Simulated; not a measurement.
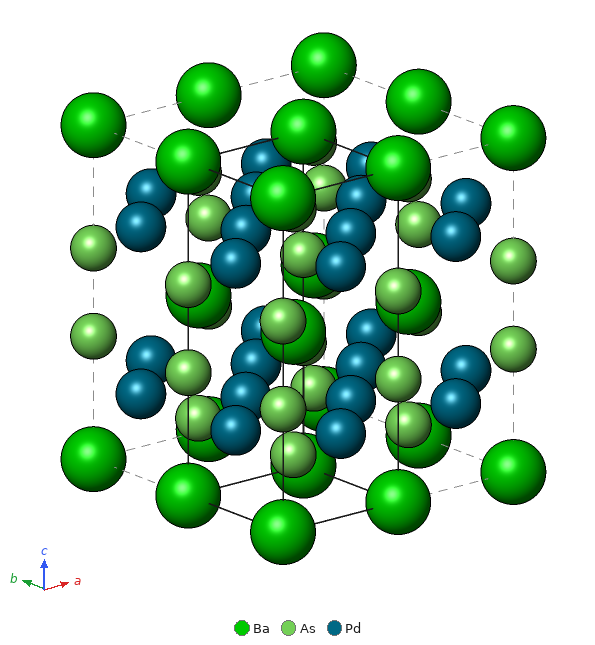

Spheres-only drawing of the structure, looking from a general direction. The solid box is one conventional unit cell, and 2×2×1 cells are shown.

What structure is drawn here?

- Formula: BaAs2Pd2.
- The symmetry is that of I4/mmm (No. 139), on a body-centred tetragonal lattice.
- This arrangement goes by the name ThCr₂Si₂ type.
- Atoms per cell: 10 (2 Ba, 4 As, 4 Pd).
- Around each Ba lie ten As and eight Pd.

The model was built from a structure listed in the Materials Project. Earlier steps of the study may have refined or changed the cell and positions. It was run through an electronic-structure code as a DFT input.

Time and hardware: the PBE single point behind this (5 atoms in its input) took 8.2 s of wall time on one thread (processor not recorded). The program was a development build.
